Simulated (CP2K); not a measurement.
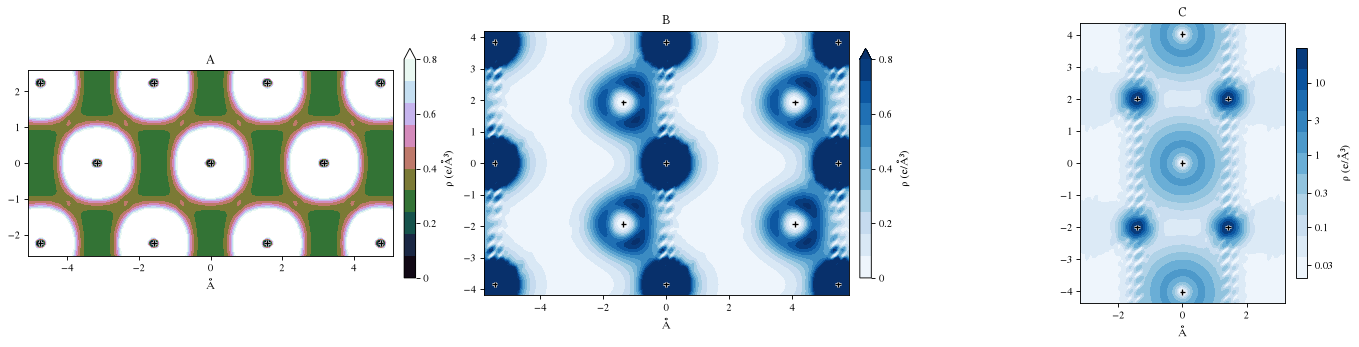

The valence pseudo-density of 3 systems, each on a plane through atoms (crosses mark nuclei in the plane).

Level of theory: Kohn-Sham DFT of a periodic cell, PBEsol, GTH-PBE with UZH-TZVP basis in CP2K.

System 1: Mo, the (11̄0) plane of the conventional cell. Space group Im-3m; a cell that goes back to a database of computed crystals (as listed there, or changed since), not necessarily the ambient phase; computed pressure about −7 GPa in this cell.

System 2: GaP, the (011) plane of the conventional cell. Space group F-43m.

```
Ga P
1.0
     3.85409   -2.22516    3.14685
     0.00000    4.45031    3.14685
    -3.85409   -2.22516    3.14685
Ga P
4 4
Cartesian
  -1.9270 1.1126 3.1468
  0.0000 -2.2252 3.1468
  0.0000 0.0000 0.0000
  1.9270 1.1126 3.1468
  -1.9270 1.1126 5.5070
  0.0000 -2.2252 5.5070
  0.0000 0.0000 2.3601
  1.9270 1.1126 5.5070
```

System 3: Li2S, the (011̄) plane of the conventional cell. Space group Fm-3m.

Which map belongs to which system?

Panel A is system 1, Mo: the plane holds Mo. Mo–Mo (2.74 Å): the density is about 0.41 e/Å³ at the midpoint. Panel B is system 2, GaP: the plane holds Ga and P. Ga–P (2.36 Å): ρ at the midpoint is about 0.54 e/Å³. Panel C is system 3, Li2S: the plane holds S and Li. Li–S (2.46 Å): ρ is about 0.29 e/Å³ halfway.

Run times: 3 timed runs behind this (PBEsol single point) took 25 s to 1.9 min of wall time each, on one thread of Arm Neoverse V1 or Arm Neoverse V2. Launch command of the longest: `OMP_NUM_THREADS=1 cp2k.psmp -i mo_scf.inp -o mo_scf.out`. The hosts were shared with other jobs.
